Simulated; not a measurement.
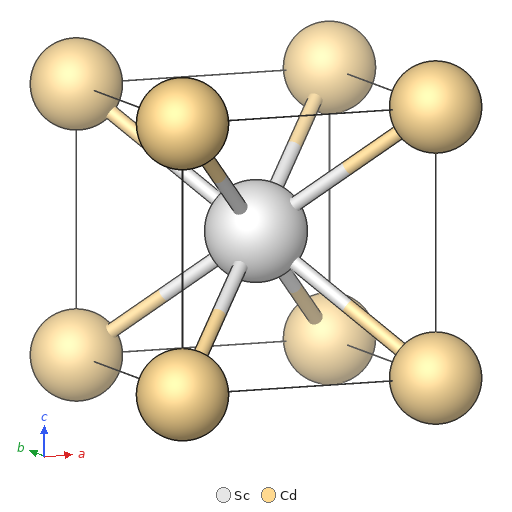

System: ScCd, space group Pm-3m (No. 221). The picture shows the cell.

Starting cell:
```xyz
2
Lattice="3.4860 0.0000 0.0000 0.0000 3.4860 0.0000 0.0000 0.0000 3.4860" Properties=species:S:1:pos:R:3 pbc="T T T"
Sc    1.7430    1.7430    1.7430
Cd    0.0000    0.0000    0.0000
```

Computed with an electronic-structure code: mode Grüneisen parameters, minus d ln(frequency) over d ln(volume), from cells at 0.98 and 1.02 times the rest volume with shape and atoms relaxed, modes matched by rank; plane waves with PAW datasets, Γ-centred k mesh. Level: PBEsol, no spin polarisation.

wave cutoff 420 eV; k mesh 12×12×12; occupations Fermi–Dirac; smearing width 0.15 eV; phonon method linear response; q mesh 2×2×2.

Predict the mode Grüneisen parameters against frequency.

They run from −1.91 to 1.95; 2 of the 21 modes have negative values and soften under compression.

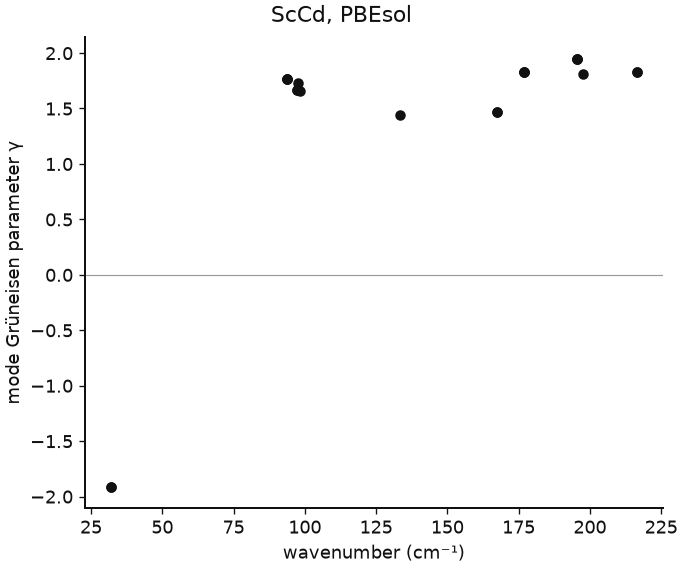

Caveats: levels loosely converged; metal sensitive to the k mesh.

Wall times: PBEsol single point (2 runs, 2 atoms), 1.3 s each; PBEsol cell relaxation (2 atoms), 5.3 s; PBEsol phonon run (3 runs), 79 to 82 s each. They ran on 2 threads (processor not recorded). Each time covers all that its run computed. The program was a development build.
